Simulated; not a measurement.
System: TiBe₂, space group Fd-3m (No. 227).

The given structure:
```xyz
6
Lattice="0.0000 3.2189 3.2189 3.2189 0.0000 3.2189 3.2189 3.2189 0.0000" Properties=species:S:1:pos:R:3 pbc="T T T"
Ti    1.6094    1.6094    1.6094
Ti    0.0000    0.0000    0.0000
Be    2.4141    4.0236    2.4141
Be    2.4141    2.4141    4.0236
Be    4.0236    2.4141    2.4141
Be    4.0236    4.0236    4.0236
```

Input of one of the runs behind the figure:
```
crystal:
  lattice:
    - [0.0, 3.2188595323, 3.2188595323]
    - [3.2188595323, 0.0, 3.2188595323]
    - [3.2188595323, 3.2188595323, 0.0]
  atoms:
    - { symbol: Ti, position: [0.25, 0.25, 0.25], spin: 1.0 }
    - { symbol: Ti, position: [0.0, 0.0, 0.0], spin: 1.0 }
    - { symbol: Be, position: [0.625, 0.125, 0.625] }
    - { symbol: Be, position: [0.625, 0.625, 0.125] }
    - { symbol: Be, position: [0.125, 0.625, 0.625] }
    - { symbol: Be, position: [0.625, 0.625, 0.625] }
basis:
  ecutwfc: 420
kpoints:
  mp_grid: { grid: [10, 10, 10] }
hamiltonian:
  xc: pbe
scf:
  occupations: { method: gaussian, width: 0.1 }
  lower_state_search: "off"
output:
  forces: true
  stress: true
  eigenvalues: true
  populations: true
  write_density: true
  write_potential: true
  elf: true
  volumetric_format: npy
magnetization:
  spin_polarized: true
relax:
  adjacent_minimum: "off"
  f_tol: 0.01
  max_steps: 60
  cell: { stress_tol: 0.05 }
```

Run as:
```bash
dft run input.yaml --threads 1 --pin off --max-ram 2560MiB --backend cpu --events-out ev --progress --plain --runs-dir out
```

Computed with an electronic-structure code: several magnetic starts of one crystal ranked with cell and atoms relaxed in each order, signs over the magnetic atoms (u up, d down); plane-wave DFT of a periodic cell. Level: PBE.

- cell charge: 0 e
- exact exchange fraction: 0
- dispersion correction: none
- potentials: PAW default
- wave cutoff: 420 eV
- k mesh: 10x10x10
- occupation rule: Gaussian
- occupation width: 0.1 eV

Predict the energy above the lowest of each magnetic start. The cases: non-magnetic; ferromagnetic.

Among these starts the lowest is ferromagnetic; non-magnetic is 28.67 meV/atom higher.

```csv
magnetic start,energy above the lowest (meV/atom),largest site moment (μB),final order
non-magnetic,28.67,0.000,non-magnetic
ferromagnetic,0.00,0.772,ferromagnetic
```

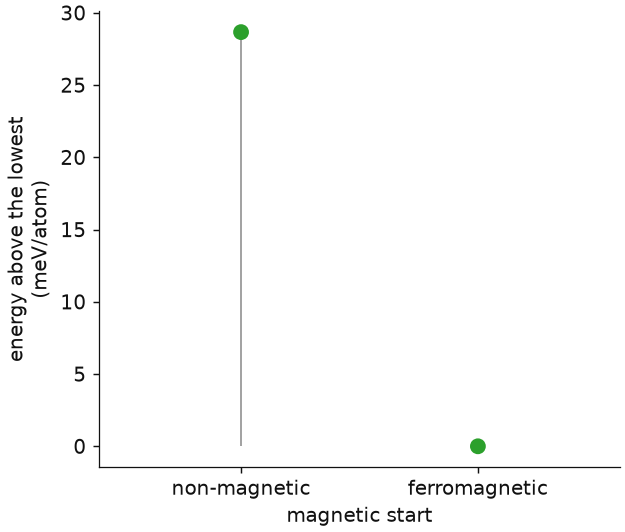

Timing: of two timed runs behind this (PBE cell relaxation; inputs of 6 atoms), the shorter took 8.9 s of wall time and the longer 20 s, on one thread of Intel Xeon 6975P-C (Granite Rapids). The hosts were shared, and the program was a development build.
